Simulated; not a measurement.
## Ni: geometry relaxation (part 2 of 2)

Ni (slab, 8 atoms in the cell); DFT PBE+D3(BJ), scalar-relativistic, plane waves, PAW, spin-polarised; cutoff 420 eV, 7×13×1 k-mesh, Gaussian smearing of 0.1 eV, collinear spins. The structure derives from an entry of the Crystallography Open Database. The input holds or restrains some coordinates.

Geometry of the input (Å; fractional positions):
```
4.9189  0.0000  0.0000
-1.2297  2.1299  0.0000
0.0000  0.0000  23.0244
Ni 0.3333  0.3333  0.3692
Ni 0.8333  0.3333  0.3692
Ni 0.6667  0.6667  0.4564
Ni 0.1667  0.6667  0.4564
Ni 0.0000  0.0000  0.5436
Ni 0.5000  0.0000  0.5436
Ni 0.3333  0.3333  0.6308
Ni 0.8333  0.3333  0.6308
```

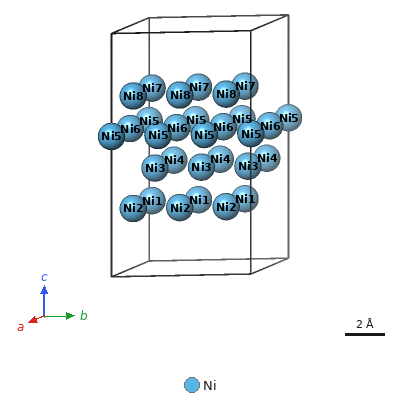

*The geometry at step 2 of the log (spheres-only view of the 1 × 3 repeat of the cell, with the vacuum cut short, seen slightly off an axis; atoms are numbered from 1 in the order of the input).*

### Output, continued
```
--- Forces (eV/Å), atoms counted from 1 ---
  atom   1  Ni    -0.00243129    -0.00374934     0.00932133
  atom   2  Ni    -0.00243129    -0.00374934     0.00932133
  atom   3  Ni    -0.00163424    -0.00488204     0.00832882
  atom   4  Ni    -0.00163424    -0.00488204     0.00832882
  atom   5  Ni     0.00163420     0.00488203    -0.00832118
  atom   6  Ni     0.00163420     0.00488203    -0.00832118
  atom   7  Ni     0.00243135     0.00374938    -0.00934370
  atom   8  Ni     0.00243135     0.00374938    -0.00934370
  max |Σ_I F_I| component: 2.95e-5 eV/Å
--- Band table (eV; the first three rows and the last of 92) ---
  k-point 0 ↑: bands = ["-100.4328", "-100.4132", "-100.4000", "-100.3935", "-100.1122", "-100.1122", "-100.0864", "-100.0864", "-60.9000", "-60.8956", "-60.8879", "-60.8136", "-60.7810", "-60.7744", "-60.7532", "-60.7249", "-60.7013", "-60.6996", "-60.6835", "-60.6818", "-60.6533", "-60.6526", "-60.5137", "-60.5135", "-60.4742", "-60.4741", "-60.4677", "-60.4676", "-60.3375", "-60.3354", "-60.3175", "-60.3172", "-5.5157", "-4.1135", "-2.4407", "-1.7574", "-1.4849", "-1.3625", "-0.9580", "-0.8090", "-0.7535", "-0.2939", "0.5061", "0.6611", "0.7282", "0.7318", "0.8680", "0.8685", "0.8685", "0.8715", "0.9982", "1.0620", "1.1365", "1.1438", "1.1681", "1.1753", "1.1816", "1.6007", "1.6466", "2.0120", "2.0148", "2.1759", "2.1761", "2.3291", "2.3515", "2.5688", "2.5710", "2.5752", "2.6145", "2.7082", "2.7211", "2.7233", "2.7320", "2.7847", "2.9410", "2.9447", "3.5087", "3.9210", "5.2076", "5.8779", "5.9263", "8.1587", "8.1887", "9.2119", "9.5802", "9.8895", "10.2037", "10.9276", "11.5965", "11.7571"]
  k-point 1 ↑: bands = ["-100.4310", "-100.4120", "-100.4000", "-100.3935", "-100.1108", "-100.1107", "-100.0864", "-100.0864", "-60.8942", "-60.8927", "-60.8828", "-60.8127", "-60.7827", "-60.7755", "-60.7566", "-60.7311", "-60.7107", "-60.7030", "-60.6940", "-60.6844", "-60.6480", "-60.6472", "-60.5194", "-60.5194", "-60.4796", "-60.4795", "-60.4755", "-60.4754", "-60.3362", "-60.3344", "-60.3175", "-60.3171", "-5.3083", "-3.9165", "-2.2583", "-1.6059", "-1.4112", "-1.2801", "-0.8802", "-0.7695", "-0.6125", "-0.2426", "0.4569", "0.5683", "0.6003", "0.7737", "0.7921", "0.9276", "0.9305", "0.9333", "0.9613", "0.9843", "1.0734", "1.1131", "1.1899", "1.2232", "1.2627", "1.3490", "1.7466", "1.9462", "1.9610", "2.0489", "2.1452", "2.1908", "2.2343", "2.2443", "2.3574", "2.3622", "2.5659", "2.5947", "2.6341", "2.6666", "2.7241", "2.7687", "2.8266", "3.2722", "4.1755", "4.2152", "4.9988", "5.9317", "6.9249", "8.3355", "8.3887", "9.4098", "9.7214", "10.0514", "10.4140", "11.0485", "11.7852", "11.9144"]
  k-point 2 ↑: bands = ["-100.4261", "-100.4085", "-100.4000", "-100.3935", "-100.1067", "-100.1067", "-100.0864", "-100.0864", "-60.8848", "-60.8797", "-60.8702", "-60.8122", "-60.7877", "-60.7816", "-60.7633", "-60.7459", "-60.7354", "-60.7230", "-60.7114", "-60.6909", "-60.6344", "-60.6337", "-60.5340", "-60.5338", "-60.5082", "-60.5078", "-60.4835", "-60.4834", "-60.3328", "-60.3315", "-60.3173", "-60.3171", "-4.7047", "-3.3550", "-1.7615", "-1.2181", "-1.2020", "-1.0581", "-0.6616", "-0.6453", "-0.3014", "-0.0957", "0.2620", "0.3053", "0.4116", "0.5822", "0.6361", "0.7759", "0.8725", "0.9466", "0.9531", "1.0392", "1.0780", "1.1775", "1.2066", "1.2159", "1.4329", "1.4932", "1.5298", "1.6248", "1.6867", "1.7353", "1.7971", "1.8976", "2.0068", "2.1733", "2.1988", "2.2741", "2.3793", "2.5576", "2.5662", "2.6537", "2.7056", "2.7307", "2.7975", "4.0707", "4.3973", "5.0028", "5.3965", "6.3361", "8.1759", "8.8595", "8.9879", "10.0027", "10.2034", "10.5394", "10.9322", "11.6598", "12.3503", "12.4028"]
  k-point 45 ↓: bands = ["-99.5376", "-99.5231", "-99.5205", "-99.5114", "-99.2293", "-99.2293", "-99.2177", "-99.2177", "-60.0047", "-60.0014", "-59.9935", "-59.9455", "-59.9206", "-59.8938", "-59.8874", "-59.8846", "-59.8767", "-59.8620", "-59.8598", "-59.8414", "-59.7322", "-59.7305", "-59.6535", "-59.6529", "-59.6314", "-59.6314", "-59.6077", "-59.6077", "-59.5213", "-59.5199", "-59.5128", "-59.5122", "-4.3590", "-3.0227", "-2.2896", "-1.4035", "-1.3691", "-0.5442", "-0.5413", "0.0272", "0.2967", "0.5964", "0.7944", "0.8925", "1.0111", "1.0349", "1.2084", "1.4244", "1.5062", "1.5634", "1.6146", "1.6533", "1.8046", "1.8267", "1.9329", "1.9730", "1.9749", "2.0346", "2.1840", "2.2475", "2.3530", "2.4000", "2.4465", "2.5533", "2.7341", "2.7807", "2.8339", "2.9521", "3.0213", "3.1363", "3.2003", "3.2732", "3.4410", "3.4584", "3.5013", "3.5542", "3.5906", "4.5183", "4.8620", "6.2186", "6.7256", "9.0429", "9.2418", "9.3724", "10.3968", "10.9340", "11.2795", "11.8382", "12.7064", "12.7420"]
--- Relaxed structure (2 steps of the walk, 2 accepted, 0 SCFs on fresh bases) ---
  F+E_penalty+E_count = -46718.04896021 eV   max|allowed force component| = 9.344e-3 eV/Å
  atoms:
    - { symbol: Ni, position: [0.3333333332999999, 0.3333333332999999, 0.3691736514999999] }
    - { symbol: Ni, position: [0.8333333333, 0.3333333332999999, 0.3691736514999999] }
    - { symbol: Ni, position: [0.6666666666999999, 0.6666666666999999, 0.4563912171999999] }
    - { symbol: Ni, position: [0.16666666669999997, 0.6666666666999999, 0.4563912171999999] }
    - { symbol: Ni, position: [0.0, 0.0, 0.5436087828] }
    - { symbol: Ni, position: [0.49999999999999994, 0.0, 0.5436087828] }
    - { symbol: Ni, position: [0.3333333332999999, 0.3333333332999999, 0.6308263484999999] }
    - { symbol: Ni, position: [0.8333333333, 0.3333333332999999, 0.6308263484999999] }
--- Löwdin populations: 8 sites ---
  site symbol       q [e]    m [muB]
     0     Ni     17.8056     0.6940
     1     Ni     17.8056     0.6940
     2     Ni     17.7673     0.6936
     3     Ni     17.7673     0.6936
     4     Ni     17.7673     0.6936
     5     Ni     17.7673     0.6936
     6     Ni     17.8056     0.6940
     7     Ni     17.8056     0.6940
  spilling = 0.011863 (of n_electrons = 144.000000)
```

### Trajectory as extended XYZ (Å, eV, eV/Å), 2 frames, from step=1 to step=2
```
8
Lattice="4.9189 0.0000 0.0000 -1.2297 2.1299 0.0000 0.0000 0.0000 23.0244" Properties=species:S:1:pos:R:3:forces:R:3 step=1 energy=-46718.04896
Ni    1.2297    0.7100    8.5000   -0.0024  -0.0037   0.0092
Ni    3.6892    0.7100    8.5000   -0.0024  -0.0037   0.0092
Ni    2.4594    1.4200   10.5081   -0.0016  -0.0049   0.0081
Ni    0.0000    1.4200   10.5081   -0.0016  -0.0049   0.0081
Ni    0.0000    0.0000   12.5163    0.0016   0.0049  -0.0079
Ni    2.4594    0.0000   12.5163    0.0016   0.0049  -0.0079
Ni    1.2297    0.7100   14.5244    0.0024   0.0037  -0.0094
Ni    3.6892    0.7100   14.5244    0.0024   0.0037  -0.0094
8
Lattice="4.9189 0.0000 0.0000 -1.2297 2.1299 0.0000 0.0000 0.0000 23.0244" Properties=species:S:1:pos:R:3:forces:R:3 step=2 energy=-46718.04896
Ni    1.2297    0.7100    8.5000   -0.0024  -0.0037   0.0093
Ni    3.6892    0.7100    8.5000   -0.0024  -0.0037   0.0093
Ni    2.4594    1.4200   10.5081   -0.0016  -0.0049   0.0083
Ni    0.0000    1.4200   10.5081   -0.0016  -0.0049   0.0083
Ni    0.0000    0.0000   12.5163    0.0016   0.0049  -0.0083
Ni    2.4594    0.0000   12.5163    0.0016   0.0049  -0.0083
Ni    1.2297    0.7100   14.5244    0.0024   0.0037  -0.0093
Ni    3.6892    0.7100   14.5244    0.0024   0.0037  -0.0093
```

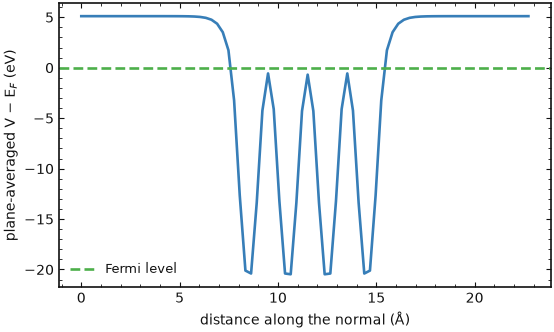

*Plane average of the electrostatic potential energy of an electron across the cell, from the Fermi level.*

The vacuum level lies 5.11 eV above the Fermi level.

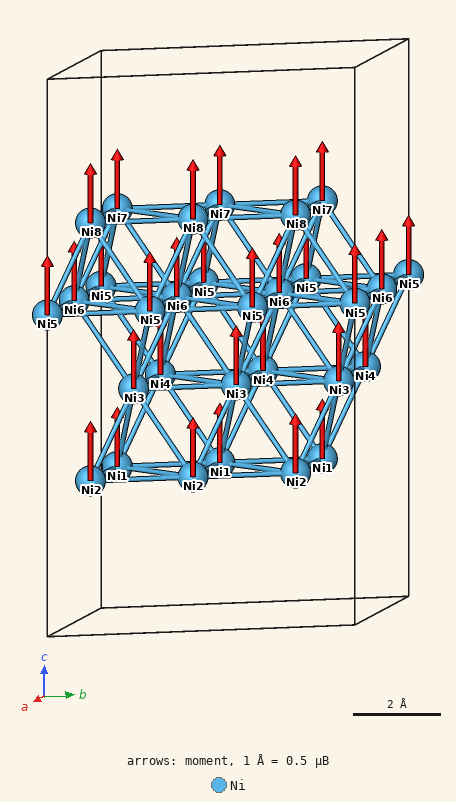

*Magnetic moments of the sites as red arrows (ball-and-stick view of the 1 × 3 repeat of the cell, with the vacuum cut short, seen slightly off an axis; atoms are numbered from 1 in the order of the input); small moments hardly show. The run is collinear, so the axis drawn is arbitrary.*

Site moments: all 8 Ni atoms (0.70 μB). They are counted near the atoms and needn't add up to the moment of the cell.

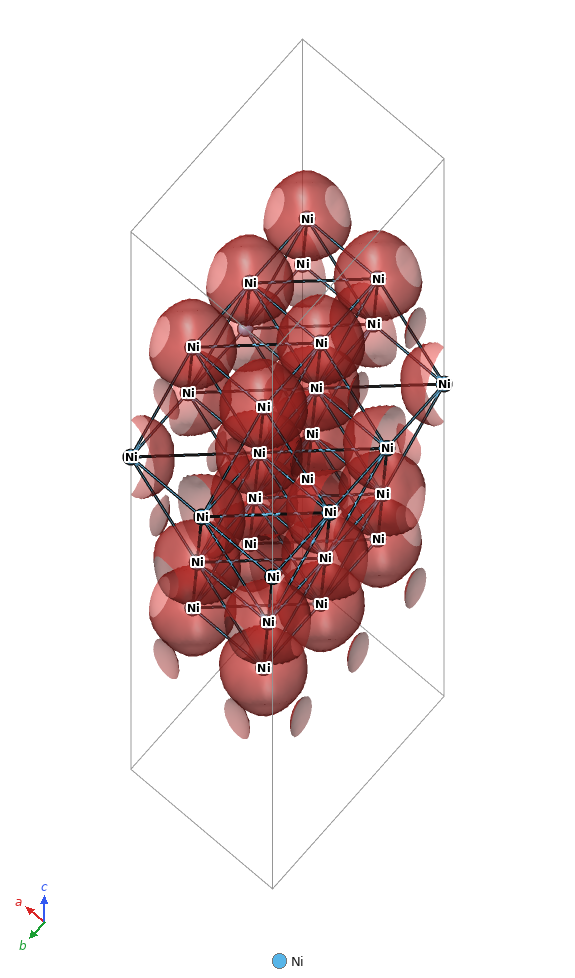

*Isosurface of the spin density (up minus down) at +0.03 e/Å³ (red), seen at an oblique angle. Sticks mark near contacts.*

The cell of the calculation (8 atoms) carries 5.3 μB net. The plotted fields are those of the smooth pseudo-waves, so they aren't physical inside the PAW spheres.

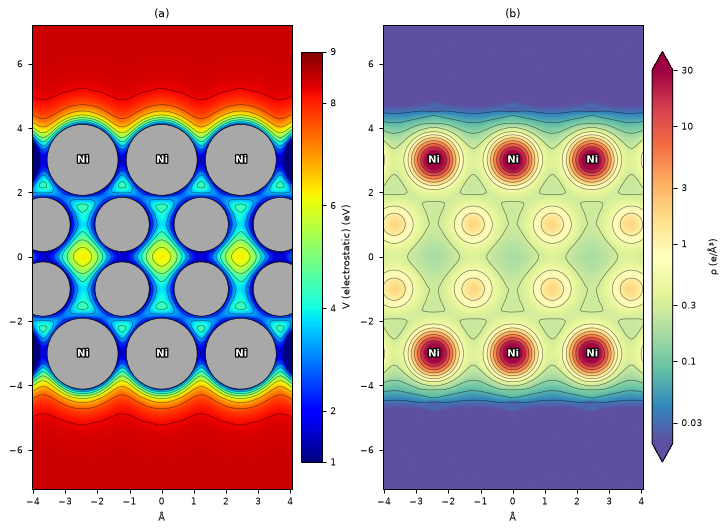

*(a) electrostatic potential energy of an electron; (b) valence electron density on the (100) plane of the calculation cell, a cut from vacuum to vacuum. Grey discs, where drawn, cover atomic cores.*

Ni–Ni (2.46 Å): ρ at the midpoint is about 0.35 e/Å³. The density dies away to nearly zero in the vacuum.

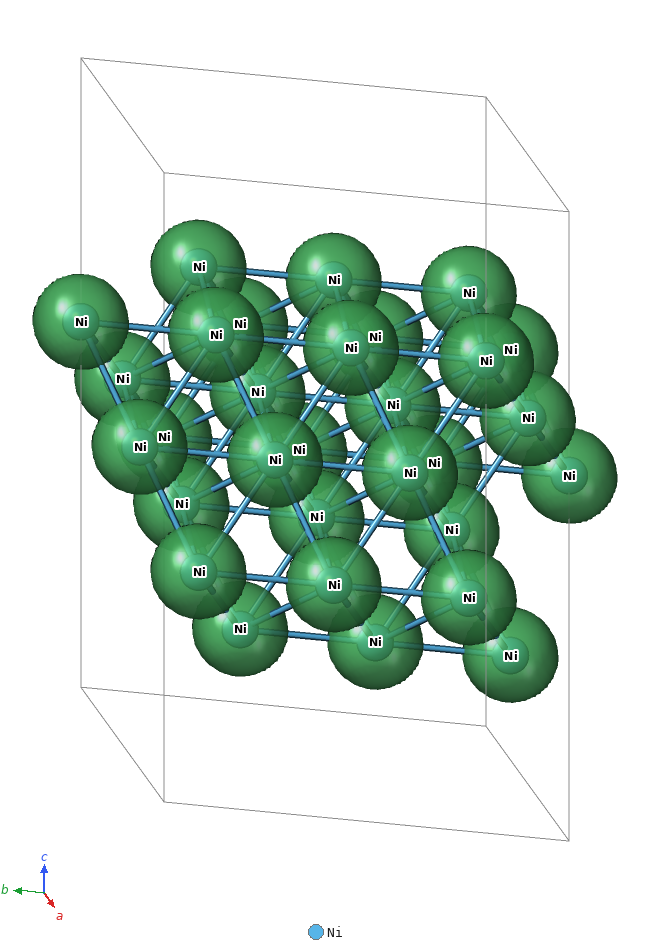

*Isosurface of the valence pseudo-density at 0.8 e/Å³ (green), seen at an oblique angle. Sticks mark near contacts.*

At this value the density breaks into separate islands; it holds about 85 % of the electrons treated as valence (semicore included). It is pinched off along the Ni–Ni (2.46 Å) contacts. On the grid the lowest density along these lines, outside the cores, is 0.35 e/Å³ (Ni–Ni, 2.46 Å).

### Summary

```tsv
quantity	value
outcome	converged under the restraints of the input
electrons treated	144
free energy	−46718.0490 eV
work function, top face	5.11 eV
work function, bottom face	5.11 eV
Fermi energy	3.350 eV
gap on the k-point mesh	none (metallic)
net moment of the cell	5.28 μB
integrated absolute moment	6.09 μB
final volume	241.23 Å³
work function (upper face)	5.11 eV
largest force (length of the vector) at the end, held atoms and coordinates included	0.010 eV/Å
wall time	2.4 min (CPU time 19 min)
peak memory	2.1 GiB
```

Warnings of the run: the k-point mesh lowers the symmetry that the run can use; the exchange-correlation potential is rough where the density is thin.
